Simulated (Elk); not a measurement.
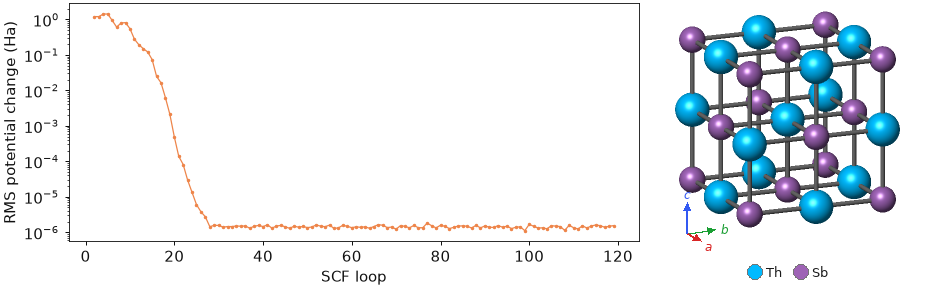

Beside the plot: the structure in its conventional cell.

Figure. SCF loops of a calculation: RMS potential change. The run: ThSb (Fm-3m, 2 atoms in the cell), by Elk 11.2.3, patched build, DFT, PBE, all-electron APW+lo, non-relativistic limit (speed of light scaled up); R·Gmax 8, smearing of 0.027 eV, 9×9×9 k-mesh. The target for the potential change is 10⁻⁶ Ha, and the program also tests an averaged energy change.

Not converged after 120 loops. The potential change stalls around 10⁻⁶ from about step 27 on. The potential change starts near 1 and ends near 2 × 10⁻⁶ Ha.

Cost: a run of the Elk calculation behind this (2 atoms in its input) lasted 2.7 min of wall time on one thread (processor not recorded).
